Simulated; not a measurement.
## Energy of TiCo along a strain of the cell

System: TiCo (2 atoms in the cell).
Method: DFT PBE, scalar-relativistic, plane waves, PAW, spin-polarised.

The 6 runs differ only in the geometry, by a strain of the cell at fixed fractional positions. Against run 3, the strain is εzz = η. The structure derives from a Materials Project entry.

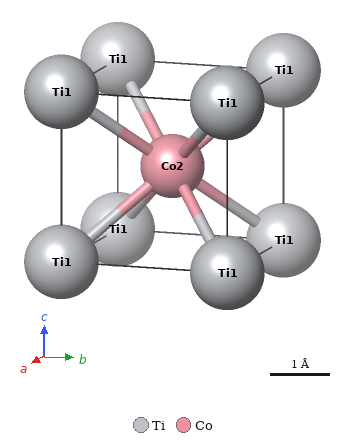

Figure 1. The structure of run 3 (ball-and-stick view of the cell of the calculation, seen slightly off an axis; atoms are numbered from 1 in the order of the input).

### Input of run 3
```yaml
crystal:
  lattice:
    - [2.9855872876, 0.0, 0.0]
    - [0.0, 2.9855872876, 0.0]
    - [0.0, 0.0, 2.9557314147]
  atoms:
    - { symbol: Ti, position: [0.0, 0.0, 0.0] }
    - { symbol: Co, position: [0.5, 0.5, 0.5], spin: 1.09 }
basis:
  ecutwfc: 420
kpoints:
  mp_grid: { grid: [18, 18, 18] }
hamiltonian:
  xc: pbe
scf:
  occupations: { method: gaussian, width: 0.1 }
output:
  forces: true
  stress: true
  eigenvalues: true
  populations: true
magnetization:
  spin_polarized: true
```

Command:
```bash
dft run input.yaml --threads 1 --pin off --max-ram 2560MiB --backend cpu --events-out ev --progress --plain --runs-dir out
```

Lattice vectors (Å) and fractional positions of run 3:
```
   2.985587    0.000000    0.000000
   0.000000    2.985587    0.000000
   0.000000    0.000000    2.955731
Ti  0.000000  0.000000  0.000000
Co  0.500000  0.500000  0.500000
```

Run 4 differs from it as follows:
```diff
-    - [0.0, 0.0, 2.9557314147]
+    - [0.0, 0.0, 2.9855872876]
```

### Results, with one run withheld

```csv
run,strain parameter η (%),"free energy per atom, from the lowest run given (meV)",pressure (GPa)
1,−2.0202,9.00,5.23
2,−1.0101,3.35,3.41
3,0.0000,0.00,1.63
4,1.0101,?,?
5,3.0303,3.20,−3.20
6,4.0404,8.21,−4.64
```

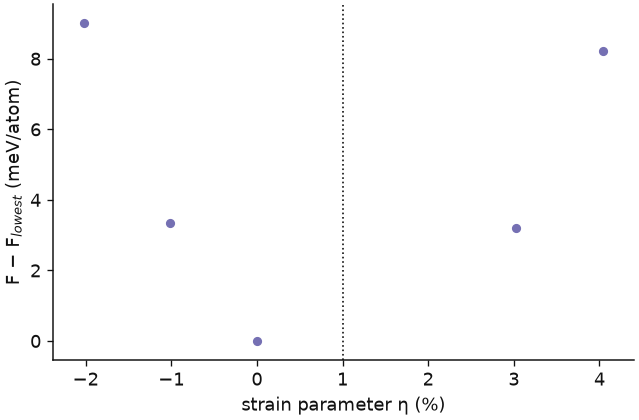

Figure 2. Free energy per atom of the runs given; the dotted line marks run 4.

Estimate the energy of run 4 from the others.

A cubic polynomial in the coordinate, fitted to the 5 runs given, misses them by at most 0.02 meV per atom. With x = η − 0.8081, it reads F = −0.99 − 0.38087 x + 1.0609 x² − 0.019212 x³ (meV per atom). At run 4 it gives −1.02 meV per atom, and the run itself gives −1.05. The fit has its minimum at η = 0.9885 %.

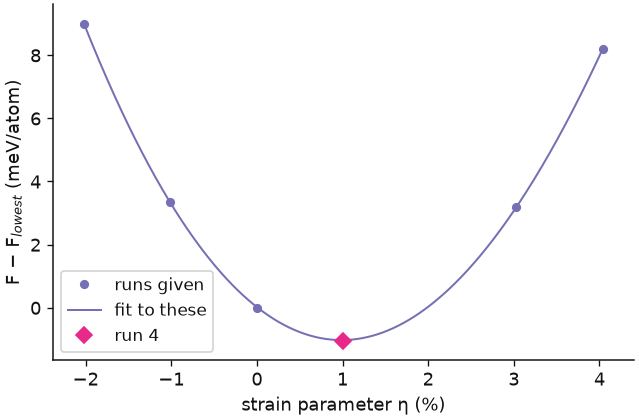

Figure 3. The fit and the withheld run.

### Output, shortened to warnings, some set-up lines, iterations and results (run 4)
```
Basis set: ecut = 420 eV, 485 PW (Γ), exchange–correlation on 40×40×40 points (8 copies of the dense FFT grid, shifted against one another)
Symmetry: 48 space group operations
k-points: 220 of 5832
Initial density: superposition of atomic densities (chi_scale 0.1, normalization cell)
[...]
SCF iter   1: F=—  HF=-7626.418053 eV  |F-HF|=—  |Δ(HF+E_count)|=         —  Δρ=5.83e-2 (↑4.31e-2 ↓5.83e-2)  dr2=1.68e0  dr2_m=6.08e-2  M=0.924 μB ∫|m|=1.165 μB  β_m=0.30  …
SCF iter   2: F=—  HF=-7625.886434 eV  |F-HF|=—  |Δ(HF+E_count)|=   5.32e-1  Δρ=2.92e-2 (↑2.49e-2 ↓2.92e-2)  dr2=7.42e-1  dr2_m=3.31e-2  M=0.918 μB ∫|m|=1.159 μB  β_m=0.38  …
SCF iter   3: F=—  HF=-7626.356194 eV  |F-HF|=—  |Δ(HF+E_count)|=   4.70e-1  Δρ=2.33e-2 (↑1.02e-2 ↓2.33e-2)  dr2=1.82e-1  dr2_m=1.77e-2  M=0.906 μB ∫|m|=1.202 μB  β_m=0.35  …
SCF iter   4: F=—  HF=-7626.374522 eV  |F-HF|=—  |Δ(HF+E_count)|=   1.83e-2  Δρ=1.18e-2 (↑1.18e-2 ↓1.12e-2)  dr2=9.17e-2  dr2_m=5.51e-3  M=0.904 μB ∫|m|=1.168 μB  β_m=0.50  …
SCF iter   5: F=—  HF=-7626.546887 eV  |F-HF|=—  |Δ(HF+E_count)|=   1.72e-1  Δρ=1.21e-2 (↑9.87e-3 ↓1.21e-2)  dr2=1.07e-1  dr2_m=1.17e-3  M=0.889 μB ∫|m|=1.141 μB  β_m=0.75  …
SCF iter   6: F=—  HF=-7626.620330 eV  |F-HF|=—  |Δ(HF+E_count)|=   7.34e-2  Δρ=5.41e-3 (↑3.07e-3 ↓5.41e-3)  dr2=1.90e-2  dr2_m=3.90e-4  M=0.875 μB ∫|m|=1.117 μB  β_m=0.87  …
SCF iter   7: F=—  HF=-7626.627905 eV  |F-HF|=—  |Δ(HF+E_count)|=   7.57e-3  Δρ=4.18e-4 (↑2.11e-4 ↓4.18e-4)  dr2=1.26e-5  dr2_m=2.12e-5  M=0.870 μB ∫|m|=1.103 μB  β_m=0.94  …
SCF iter   8: F=—  HF=-7626.627941 eV  |F-HF|=—  |Δ(HF+E_count)|=   3.67e-5  Δρ=1.89e-4 (↑7.36e-5 ↓1.89e-4)  dr2=6.43e-6  dr2_m=3.17e-6  M=0.870 μB ∫|m|=1.098 μB  β_m=0.97  …
SCF iter   9: F=—  HF=-7626.627940 eV  |F-HF|=—  |Δ(HF+E_count)|=   1.42e-6  Δρ=8.68e-5 (↑5.37e-5 ↓8.68e-5)  dr2=6.27e-6  dr2_m=1.23e-7  M=0.870 μB ∫|m|=1.096 μB  β_m=0.98  …
SCF iter  10: F=—  HF=-7626.627941 eV  |F-HF|=—  |Δ(HF+E_count)|=   1.04e-6  Δρ=2.59e-5 (↑1.80e-5 ↓2.59e-5)  dr2=5.22e-7  dr2_m=1.30e-8  M=0.870 μB ∫|m|=1.096 μB  β_m=0.99  …
SCF iter  11: F=—  HF=-7626.627941 eV  |F-HF|=—  |Δ(HF+E_count)|=   9.54e-8  Δρ=1.21e-5 (↑9.28e-6 ↓1.21e-5)  dr2=1.03e-7  dr2_m=1.62e-9  M=0.870 μB ∫|m|=1.096 μB  β_m=0.94  …
SCF iter  12: F=—  HF=-7626.627941 eV  |F-HF|=—  |Δ(HF+E_count)|=   1.97e-9  Δρ=4.29e-6 (↑2.23e-6 ↓4.29e-6)  dr2=7.67e-9  dr2_m=3.18e-10  M=0.870 μB ∫|m|=1.096 μB  β_m=0.85  …
SCF iter  13: F=-7626.627941 eV  HF=-7626.627941 eV  |F-HF|=5.59e-9  |Δ(HF+E_count)|=  1.77e-10  Δρ=3.40e-6 (↑1.84e-6 ↓3.40e-6)  dr2=6.19e-9  dr2_m=1.54e-10  M=0.870 μB …
SCF 1 converged in 13 iterations: F = -7626.627941 eV  dr2 = 6.19e-9
the search or the solves at the SCF's close seem to have found levels that the self-consistency loop had missed (the run counts 1). By its estimate they hold under 1e-12 electrons; where the run keeps them, the occupations were computed again with them
SCF converged after 13 iterations
Magnetization: 0.8702 μB (14.9351 up, 14.0649 down)
Absolute magnetization: 1.1009 μB (∫|ρ↑−ρ↓|, with the PAW one-centre terms)
Spin contamination: 0.0736 ħ² per cell (⟨S²⟩ above its minimum at these occupations)
Per-site moments (μB) at R_I (Å): [(-0.035023085584028175, 1.0665577049644592), (0.9767744611625369, 1.0665577049644592)]
Free energy (F): -7626.627941 eV
Harris-Foulkes:  -7626.627941 eV  (|F-HF|=5.59e-9)
Internal energy: -7626.619620 eV  (E = F + TS)
E sigma→0 (E₀):  -7626.623781 eV
Entropy (-TS):   -0.008321 eV (-4.161 meV/atom)
Fermi energy:    16.666481 eV
--- Per-component energies (eV) ---
  E_band       = -404.840107
  E_kinetic    = 729.177657
  E_local      = -3881.991494  (includes V_loc(G=0)·N_el)
  E_nonlocal   = 459.786348
  E_hartree    = 1638.504270
  E_xc         = -257.691345
  E_vxc        = -328.745292  (∫ρ·V_xc dr)
  E_paw        = -2562.697818  (= ΣΔE_a)
  E_vpaw       = -660.071406  (= ΣTr[D̂ρ^β])
  E_aug_tail   = 0.000175  (compensation charges beyond the density's cutoff)
  E_ewald      = -3751.707412
  E_smearing   = -0.008321  (= −TS)
  E_closure    = 0.000000  (closes the sum)
  Σ components = -7626.627941   (vs F -7626.627941, Δ=0.00e0)
--- Forces (eV/Å), atoms counted from 1 ---
  atom   1  Ti    -0.00000000    -0.00000000     0.00000000
  atom   2  Co     0.00000000    -0.00000000     0.00000000
  max |Σ_I F_I| component: 9.61e-29 eV/Å
--- Stress (GPa, compression-positive) ---
       -0.071241      -0.000000       0.000000
        0.000000      -0.071241       0.000000
        0.000000       0.000000      -0.071241
  P = ⅓ Tr σ = -0.0712 GPa (-0.712 kbar)
--- Löwdin populations: 2 sites ---
  site symbol       q [e]    m [muB]
     0     Ti     11.8300    -0.0497
     1     Co     16.8079     0.9621
  spilling = 0.012484 (of n_electrons = 29.000000)
```

Run times: 6 timed runs behind this (PBE single point; inputs of 2 atoms) took 12 to 58 s of wall time each (median 56 s), on one thread of Intel Xeon 6975P-C (Granite Rapids) or Intel Xeon Platinum 8259CL (Skylake/Cascade Lake). The hosts were shared, so the times are rough. The program was a development build.
